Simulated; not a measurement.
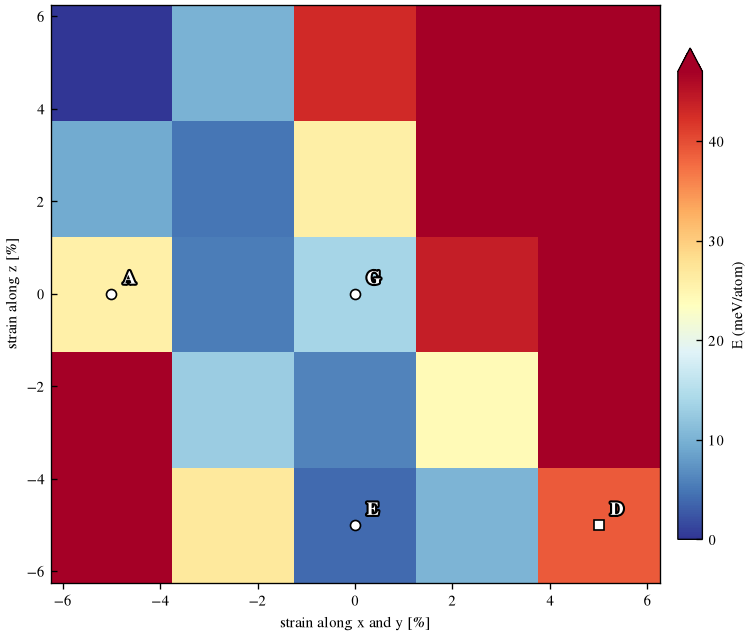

Ag (Im-3m, No. 229; 1 atom in the cell). The cell is strained homogeneously, by one strain along x and y and another along z, with fractional coordinates fixed (x, y and z along the cube axes). The first coordinate is: strain along x and y; the second: strain along z. The scan uses a 5 × 5 grid. Points are written as (first, second). Energies are in meV/atom, from the lowest grid point. The reference cell is the one listed in the database, not relaxed at this level. The calculation used an electronic-structure code, DFT r2SCAN, scalar-relativistic, plane waves, PAW. Settings: cutoff 500 eV, k-mesh 20×20×20, gaussian smearing 0.15 eV, no spin polarisation.

Drawn: one coloured cell a grid point, one colour for all values above the top of the scale, lettered points.

### Is G the lowest point of the computed grid?

No. G lies 14 meV/atom above the lowest grid point, which is at (−5.0 %, 5.0 %).

### Rank the lettered points by energy, lowest first.

E (3.9 meV/atom), G (14 meV/atom), A (26 meV/atom), D (39 meV/atom).
